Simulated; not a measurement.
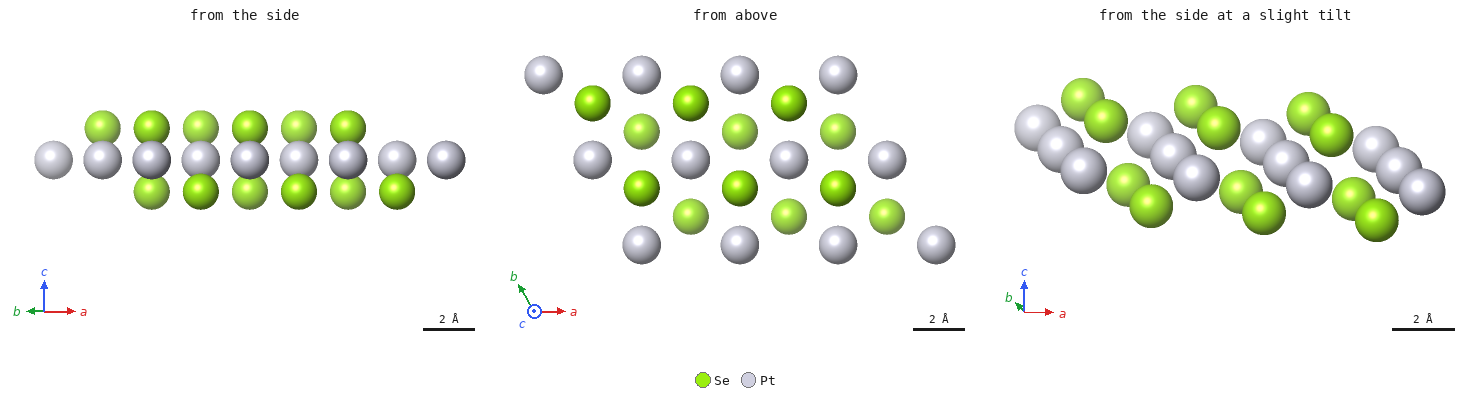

A spheres-only picture of a periodic sheet, seen from the side, from above and from the side at a slight tilt. The surface normal points up in side views; the vacuum is left out. 3×2 cells are drawn in the plane, with atoms at the edges repeated.

The cell holds 1 Pt, 2 Se.

Name the terminations.

Answer. The top face ends in Se, the bottom face in Se. The two faces are alike.

What is the thickness of the slab?

Answer. About 2.5 Å from the lowest to the highest atom.

How are the atomic planes stacked?

Answer. Three planes: Se / Pt / Se.

Its origin is a structure based on an entry of the Crystallography Open Database, from which a slab or single sheet was cut. The cell was then strained or its atoms displaced on purpose. The atoms were relaxed in a fixed cell with DFT PBE+D3(BJ), scalar-relativistic, plane waves, PAW.

The PBE+D3(BJ) relaxation behind this (3 atoms in its input) took 36 s (wall time) on 2 threads of Arm Neoverse V2, with a peak memory of 0.69 GiB. The host was shared, and the program was a development build.
